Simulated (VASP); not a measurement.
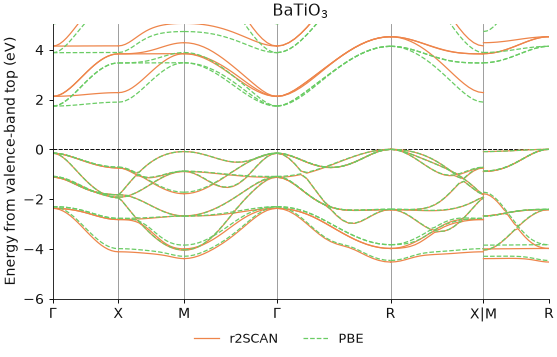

Band structures of cubic perovskite-type BaTiO₃, space group Pm-3m (No. 221), 5 atoms in the cell (cubic a = 4.006 Å), by two methods on the same cell. Each is counted from its own valence-band top.

How do the methods compare?

r2SCAN gives a gap of 2.13 eV along the path and PBE gives a gap of 1.74 eV along the path. Over the top 3 filled bands the two differ by 0.01 eV on average.

Settings. r2SCAN: VASP PAW PBE potentials, release 64 (Ba_sv, Ti_sv, O), no spin polarisation, no spin-orbit coupling, 8×8×8 k mesh, 520 eV cutoff, Gaussian smearing of 0.02 eV (VASP). PBE: VASP PAW PBE potentials, release 64 (Ba_sv, Ti_sv, O), no spin polarisation, no spin-orbit coupling, 8×8×8 k mesh, 520 eV cutoff, Gaussian smearing of 0.02 eV (VASP).

LDA, GGA and most meta-GGA functionals understate gaps. BaTiO3 is cubic only at high temperature; at room temperature it is distorted. r2SCAN: the PAW data sets were made with another functional.

Wall times with 5 atoms in the input: PBE band structure, 55 s; r2SCAN band structure, 3.1 min. They ran on 2 MPI ranks of Intel Xeon Platinum 8559C (Emerald Rapids). The times give a sense of scale, and aren't a controlled comparison. The hosts were shared with other jobs, which can slow a run.
